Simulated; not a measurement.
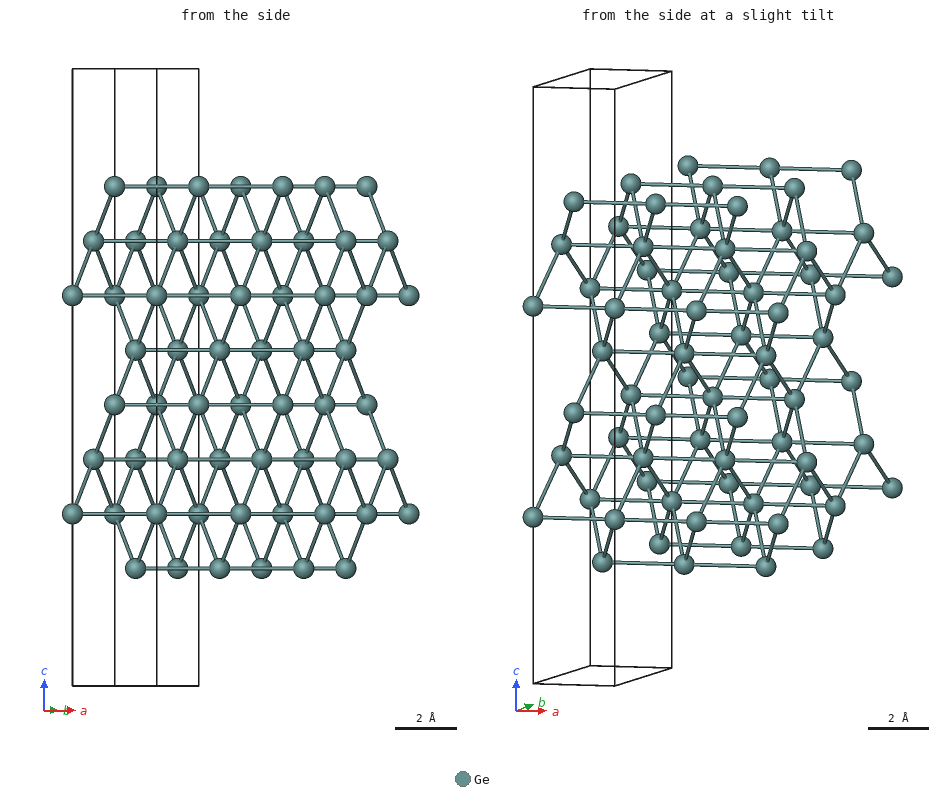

A ball-and-stick picture of a periodic slab, seen from the side and from the side at a slight tilt. The surface normal points up in side views; the box is the simulation cell. 3×2 cells are drawn in the plane, with atoms at the edges repeated.

The cell holds 8 Ge.

> Give the thickness from the bottom atom to the top atom.

About 13 Å from the lowest to the highest atom, with about 8 Å of vacuum to the next image.

> Write the layer sequence, upper face first.

Eight planes: Ge / Ge / Ge / Ge / Ge / Ge / Ge / Ge.

Its origin is a structure listed in the Materials Project. The crystal was then opened or pressed together across a cut. It was run through an electronic-structure code as a DFT input.

Run time: the PBEsol single point behind this (8 atoms in its input) needed 80 s (wall time) on 2 threads of AMD EPYC 9R45 (Zen 5), with a peak memory of 4 GiB. The host was shared, so the time is rough. The program was a development build.
